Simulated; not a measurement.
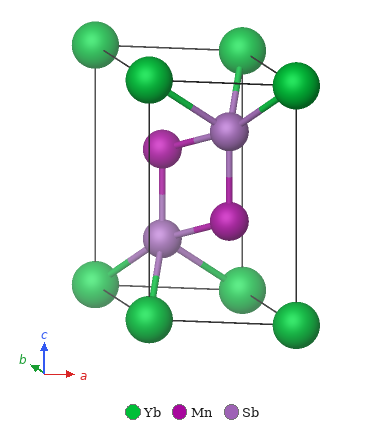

Drawn in the ball-and-stick manner and seen slightly off an axis. One conventional unit cell is framed, with atoms on its boundary repeated.

### What is the chemical formula?

YbMn$_{2}$Sb$_{2}$. The cell holds 1 Yb, 2 Mn, 2 Sb, counting shared atoms by their share.

### Identify the Bravais lattice.

Primitive hexagonal lattice; the crystal system is trigonal.

### State the space group and its number.

P-3m1 (No. 164), with Yb on 1a, Mn on 2d and Sb on 2d.

### Identify the structure type.

CaAl₂Si₂ type.

### In how many dimensions do the bonds extend?

The bonds build a three-dimensional framework.

The cell started as a structure as deposited in the Crystallography Open Database. It is drawn as it came out of a relaxation with DFT PBE, scalar-relativistic, plane waves, PAW.

Cost: the PBE cell relaxation behind this (5 atoms in its input) took 87 s of wall time on 4 threads of Arm Neoverse V1, with a peak memory of 0.8 GiB. The host was shared, so the time is rough. The program was a development build.
